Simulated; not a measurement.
**A series of single points on WSe$_{2}$**

System: WSe$_{2}$ (P3m1, 3 atoms in the cell).
Method: DFT r2SCAN, scalar-relativistic, plane waves, PAW, no spin polarisation.

The 5 runs differ only in the geometry, by a shift of atoms along one path in a fixed cell. The shift s is measured from run 3: W1 moves along the Cartesian direction (0.00, 0.00, 1.00). The structure derives from a Materials Project entry.

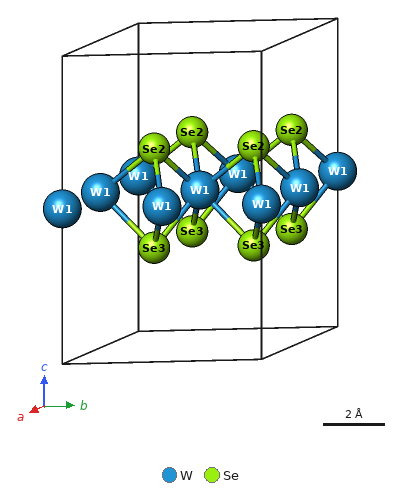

Figure 1. The structure of run 3 (ball-and-stick view of the 2 × 2 repeat of the cell, with the vacuum cut short, seen slightly off an axis; atoms are numbered from 1 in the order of the input).

### Input of run 3
```yaml
crystal:
  lattice:
    - [3.314363606, 0.0, 0.0]
    - [-1.657181803, 2.8703230802, 0.0]
    - [0.0, 0.0, 16.6586759938]
  atoms:
    - { symbol: W, position: [0.0, 0.0, 0.0037517988] }
    - { symbol: Se, position: [0.3333333333, 0.6666666667, 0.0997031696] }
    - { symbol: Se, position: [0.3333333333, 0.6666666667, 0.9002968304] }
basis:
  ecutwfc: 500
kpoints:
  mp_grid: { grid: [12, 12, 2] }
hamiltonian:
  xc: r2scan
scf:
  occupations: { method: gaussian, width: 0.05 }
output:
  forces: true
  stress: true
  eigenvalues: true
```

Command:
```bash
dft run input.yaml --threads 1 --pin off --max-ram 2560MiB --backend cpu --events-out ev --progress --plain --runs-dir out
```

Run 4 differs from it as follows:
```diff
-    - { symbol: W, position: [0.0, 0.0, 0.0037517988] }
+    - { symbol: W, position: [0.0, 0.0, 0.0045021585] }
```

### Results, with one run withheld

```tsv
run	shift s of W1 (Å)	free energy per atom, from the lowest run given (meV)	pressure (GPa)	gap on the mesh (eV)	force along the path (eV/Å)
1	−0.1625	46.33	0.32	1.65	2.960
2	−0.0375	0.00	0.02	1.64	−0.742
3	0.0000	16.23	0.13	1.65	−1.854
4	0.0125	?	?	?	?
5	0.0250	34.76	0.25	1.65	−2.593
```

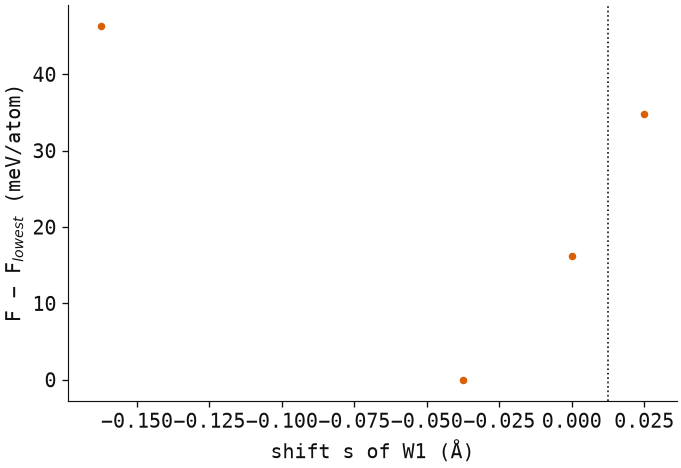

Figure 2. Free energy per atom of the runs given; the dotted line marks run 4.

What should run 4 give?

A quadratic polynomial in the coordinate, fitted to the 4 runs given, misses them by under 0.01 meV per atom. With x = s + 0.0438, it reads F = −1.3587 + 184.96 x + 4942.8 x² (meV per atom). At run 4 it gives 24.72 meV per atom, and the run itself gives 24.73. The slope of the fit gives a force −dF/ds of −2.225 eV/Å along the path (summed over the atoms that move), and the printed forces give −2.224 eV/Å. The fit has its minimum at s = −0.0625 Å.

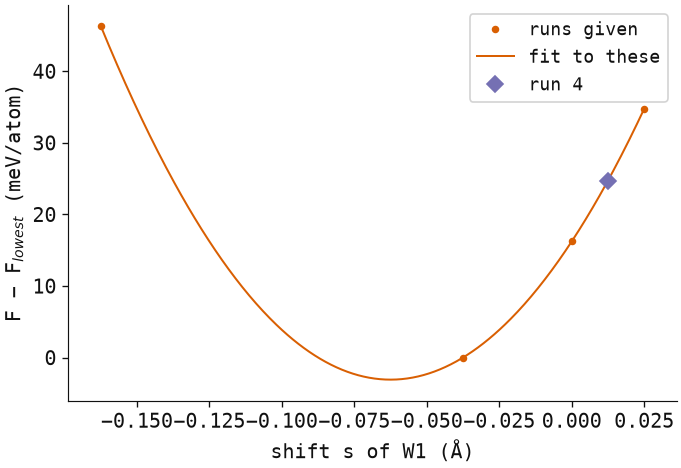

Figure 3. The fit and the withheld run.

### Output, shortened to warnings, some set-up lines, iterations and results (run 4)
```
Basis set: ecut = 500 eV, 3961 PW (Γ), exchange–correlation on 100×100×500 points (64 copies of the dense FFT grid, shifted against one another)
Symmetry: 6 space group operations
k-points: 38 of 288 (time reversal used)
Initial density: superposition of atomic densities (neutral atoms: chi_scale 0, normalization atom), corrected by the library's trained network
[...]
SCF iter   1: F=—  HF=-21355.195084 eV  |F-HF|=—  |Δ(HF+E_count)|=         —  Δρ=3.56e-3  dr2=1.15e-2  dr2_τ=4.48e-2  ethr=1.77e-3  ⟨swp⟩=8.5  Hψ=5115  notcnv=0
SCF iter   2: F=—  HF=-21355.256838 eV  |F-HF|=—  |Δ(HF+E_count)|=   6.18e-2  Δρ=2.51e-3  dr2=1.52e-2  dr2_τ=1.17e-3  ethr=2.50e-5  ⟨swp⟩=3.0  Hψ=2688  notcnv=0  defer=38
SCF iter   3: F=—  HF=-21355.259660 eV  |F-HF|=—  |Δ(HF+E_count)|=   2.82e-3  Δρ=2.16e-3  dr2=1.85e-2  dr2_τ=7.15e-4  ethr=2.50e-5  ⟨swp⟩=2.0  Hψ=1446  notcnv=0  defer=38
SCF iter   4: F=—  HF=-21355.259502 eV  |F-HF|=—  |Δ(HF+E_count)|=   1.57e-4  Δρ=7.37e-4  dr2=2.07e-3  dr2_τ=5.70e-5  ethr=2.50e-5  ⟨swp⟩=2.0  Hψ=1445  notcnv=0  defer=38
SCF iter   5: F=—  HF=-21355.259728 eV  |F-HF|=—  |Δ(HF+E_count)|=   2.26e-4  Δρ=4.73e-4  dr2=7.06e-4  dr2_τ=2.53e-5  ethr=4.49e-6  ⟨swp⟩=2.2  Hψ=1326  notcnv=0
SCF iter   6: F=—  HF=-21355.259871 eV  |F-HF|=—  |Δ(HF+E_count)|=   1.42e-4  Δρ=2.05e-4  dr2=6.77e-5  dr2_τ=1.72e-6  ethr=1.54e-6  ⟨swp⟩=2.0  Hψ=1213  notcnv=0
SCF iter   7: F=—  HF=-21355.259928 eV  |F-HF|=—  |Δ(HF+E_count)|=   5.79e-5  Δρ=4.62e-5  dr2=3.39e-6  dr2_τ=1.00e-7  ethr=1.47e-7  ⟨swp⟩=3.0  Hψ=1761  notcnv=0
SCF iter   8: F=-21355.259933 eV  HF=-21355.259931 eV  |F-HF|=2.11e-6  |Δ(HF+E_count)|=   2.87e-6  Δρ=8.84e-6  dr2=5.80e-8  dr2_τ=1.46e-8  ethr=2.17e-10  ⟨swp⟩=6.9  Hψ=6147  …
SCF 1 converged in 8 iterations: F = -21355.259933 eV  dr2 = 5.80e-8
SCF converged after 8 iterations
Free energy (F): -21355.259933 eV
Harris-Foulkes:  -21355.259931 eV  (|F-HF|=2.11e-6)
Internal energy: -21355.259933 eV  (E = F + TS)
E sigma→0 (E₀):  -21355.259933 eV
Fermi energy:    2.283960 eV
--- Per-component energies (eV) ---
  E_band       = -1386.963521
  E_kinetic    = 689.956088
  E_local      = -32148.242099  (includes V_loc(G=0)·N_el)
  E_nonlocal   = -1188.274310
  E_hartree    = 15714.192322
  E_xc         = -446.172205
  E_vxc        = -472.363641  (∫ρ·V_xc dr)
  E_paw        = -12443.748406  (= ΣΔE_a)
  E_vpaw       = 279.571731  (= ΣTr[D̂ρ^β])
  E_aug_tail   = -0.000476  (compensation charges beyond the density's cutoff)
  E_vtau       = 24.015863  (kinetic-family band-sum trace: ∫τ·v_τ [+ j·A + Jᵃ·Aᵃ] dr)
  E_ewald      = 8471.146642
  E_core_change = -4.117489  (= ΣΔE_core)
  E_smearing   = -0.000000  (= −TS)
  E_closure    = 0.000000  (closes the sum)
  Σ components = -21355.259933   (vs F -21355.259933, Δ=0.00e0)
--- Forces (eV/Å), atoms counted from 1 ---
  atom   1  W     -0.00000000    -0.00000000    -2.22381894
  atom   2  Se     0.00000000     0.00000000     1.20701259
  atom   3  Se     0.00000000     0.00000000     1.01673999
  max |Σ_I F_I| component: 6.64e-5 eV/Å
--- Stress (GPa, compression-positive) ---
        0.198941       0.000000      -0.000000
        0.000000       0.198941      -0.000000
       -0.000000      -0.000000       0.150781
  P = ⅓ Tr σ = 0.1829 GPa (1.829 kbar)
```

Notes: Spin–orbit coupling is left out, which matters for W.

Run times: 5 timed runs behind this (r2SCAN single point; inputs of 3 atoms) took 63 to 66 s of wall time each (median 64 s), on one thread of Intel Xeon at 2.5 GHz (Skylake/Cascade Lake). The hosts were shared, and the program was a development build.
